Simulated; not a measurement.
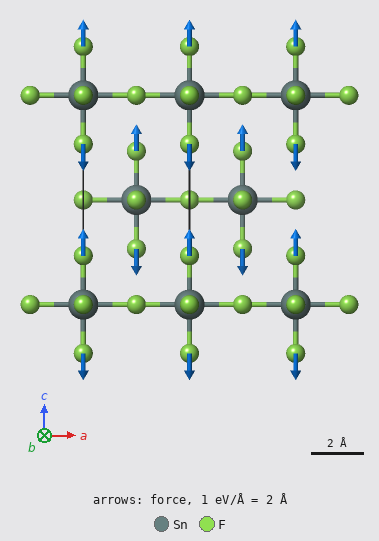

Starting geometry of crystalline SnF$_{4}$ (set up in I4/mmm) with the computed forces as blue arrows. The picture is a ball-and-stick view of the conventional cell (2 times the calculation's cell), repeated 2 × 1 × 1 with one cell outlined, seen along the b axis. Lengths and directions refer to the drawn axes.

Case: volume × 0.97, shape and atoms relaxed.

Computed with DFT PBE+D3(BJ), scalar-relativistic, plane waves, PAW.

The input:
```yaml
crystal:
  lattice:
    - [-2.0484328539, 2.0484328539, 4.0355248052]
    - [2.0484328539, -2.0484328539, 4.0355248052]
    - [2.0484328539, 2.0484328539, -4.0355248052]
  atoms:
    - { symbol: Sn, position: [0.0, 0.0, 0.0] }
    - { symbol: F, position: [0.2332365705, 0.2332365705, 0.0] }
    - { symbol: F, position: [0.7667634295, 0.7667634295, 0.0] }
    - { symbol: F, position: [0.5, 0.0, 0.5] }
    - { symbol: F, position: [0.0, 0.5, 0.5] }
basis:
  ecutwfc: 420
kpoints:
  mp_grid: { grid: [8, 8, 8] }
hamiltonian:
  xc: pbe
  dispersion: d3bj
scf:
  occupations: { method: gaussian, width: 0.02 }
output:
  forces: true
  stress: true
  eigenvalues: true
relax:
  adjacent_minimum: "off"
  f_tol: 0.01
  max_steps: 30
  cell: { stress_tol: 0.1, fix: [volume] }
```

Run as
```bash
dft run input.yaml --threads 1 --pin off --max-ram 2560MiB --backend cpu --events-out ev --progress --plain --runs-dir out
```

Question: What follows when this structure is relaxed?

Answer: It isn't relaxed: the largest force vector, on F atoms, is 0.52 eV/Å. The atoms end up moving mostly along the starting forces (cosine between the two patterns 1.00). After 4 accepted moves (6 points after the start) the energy has fallen by 3.6 meV per atom. Largest force component: 0.52 eV/Å at the start, 0.0006 eV/Å at the end. Pressure: 3.70 GPa at the start and 0.90 GPa at the end. At 2 points the geometry stayed and the basis and grid were re-selected for the new cell (energy shift of 0.1 meV per atom at most each time). The largest moves relative to the cell, 0.045 Å, are those of F2 and F3. F2 goes along +c. Sn stays in place. The drawn cell changes at constant volume: a = b 4.097 → 4.125 Å (+0.7 %), c 8.071 → 7.962 Å (−1.4 %). Near-neighbour distances that change, for instance: Sn1–F2 1.882 → 1.902 Å, Sn1–F4 2.048 → 2.062 Å. The space group stays I4/mmm (No. 139).

The PBE+D3(BJ) fixed-volume relaxation behind this (5 atoms in its input) took 42 s (wall time) on one thread of Arm Neoverse V2. The host was shared, so the time is rough. The program was a development build.
